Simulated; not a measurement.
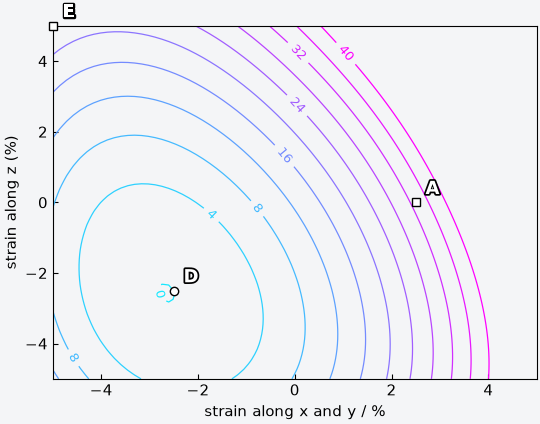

Na3ClO (Pm-3m, No. 221; 5 atoms in the cell). The cell is strained homogeneously, by one strain along x and y and another along z, with fractional coordinates fixed (x, y and z along the cube axes). Coordinates scanned: (1) strain along x and y; (2) strain along z. The grid has 5 × 5 points. Energies are in meV/atom, from the lowest grid point. The reference cell is the one listed in the database, not relaxed at this level. Computed with DFT LDA, scalar-relativistic, plane waves, PAW. Settings: cutoff 420 eV, k-mesh 6×6×6, gaussian smearing 0.05 eV, no spin polarisation.

The picture shows contour lines labelled in meV/atom (none above 40), lettered points. Between grid points the surface is interpolated.

Is A the lowest point of the computed grid?

No. A lies 33 meV/atom above the lowest grid point, which is at strain along x and y = −2.5 %, strain along z = −2.5 %.

What kind of point is each of A, D: minimum, saddle, maximum or slope?

A: on a slope; D: minimum. (In these two coordinates alone; a stationary point may lie a little off the grid point.)

Rank the lettered points by energy, lowest first.

D (0 meV/atom), E (23 meV/atom), A (33 meV/atom).
